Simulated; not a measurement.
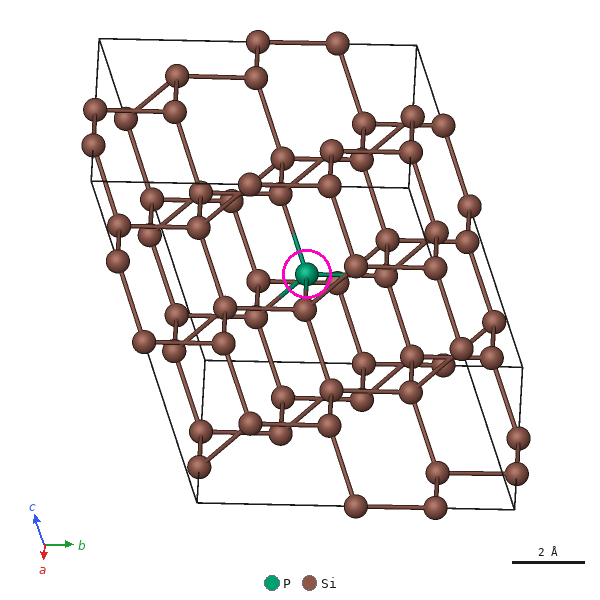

Crystal structure, ball-and-stick style, seen from a general direction. The outline marks the supercell. The host is Si, in a cell of 32 sites, and the cell carries a charge of +1. A ring marks the defect's site.

**Describe the defect.**

Phosphorus on a silicon site (a substitutional impurity). It is bonded to four Si in a tetrahedral arrangement at about 2.4 Å.

The atoms were relaxed in the host's cell with DFT PBE, scalar-relativistic, plane waves, PAW.

Run time: the PBE relaxation behind this (32 atoms in its input) took 7.7 s (wall time) on 8 threads of Arm Neoverse V1, with a peak memory of 0.98 GiB. The machine was shared, so the time is rough. The program was a development build.
